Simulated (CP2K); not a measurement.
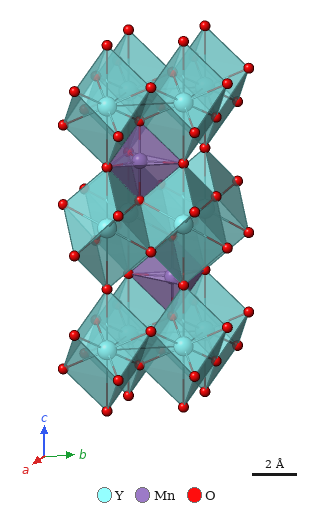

Starting structure of solid YMnO3 (set up in P6_3/mmc). The picture is a polyhedral view of the cell of the calculation, seen slightly off an axis.

The run lets the atoms move in a fixed cell. The cell is held at a strain of 1.0 % (one member of a series).

All numbers below come from CP2K, Kohn-Sham DFT of a periodic cell, PBE, GTH-PBE with UZH-TZVP basis (short-range sets on d metals).

(k-point mesh 6 × 6 × 3; occupations fermi-dirac; smearing width 0.05 eV; optimiser BFGS; collinear spin)

```
Y Mn O
1.0
     3.63011    0.00000    0.00000
    -1.81506    3.14377    0.00000
     0.00000    0.00000   11.46703
Y Mn O
2 2 6
Direct
  0.00000 0.00000 0.50000
  0.00000 0.00000 0.00000
  0.66667 0.33333 0.75000
  0.33333 0.66667 0.25000
  0.66667 0.33333 0.91293
  0.33333 0.66667 0.41293
  0.66667 0.33333 0.58707
  0.33333 0.66667 0.08707
  0.00000 0.00000 0.75000
  0.00000 0.00000 0.25000
```

### What does the optimiser find from here?

The largest moves, 0.028 Å, are those of O atoms. By element the largest moves are O 0.028 Å, Mn 0.001 Å, Y 0.001 Å. The cell doesn't change. Near-neighbour distances that change, for instance: Mn–O 1.868 → 1.896 Å, O–Y 2.322 → 2.309 Å. The space group stays P6_3/mmc (No. 194). After 4 geometry steps the energy has fallen by 3.1 meV per atom. Largest force component: 0.59 eV/Å at the start, 0.026 eV/Å at the end.

Limits of the set-up: only the magnetic order of this start and cell was tried (total moment 8.0 μB per cell).

Timing: the PBE relaxation behind this (10 atoms in its input) took 43 min (wall time) on one thread of Arm Neoverse V2. The command was `OMP_NUM_THREADS=1 cp2k.psmp -i ymno3_relax.inp -o ymno3_relax.out`. The host was shared with other jobs.
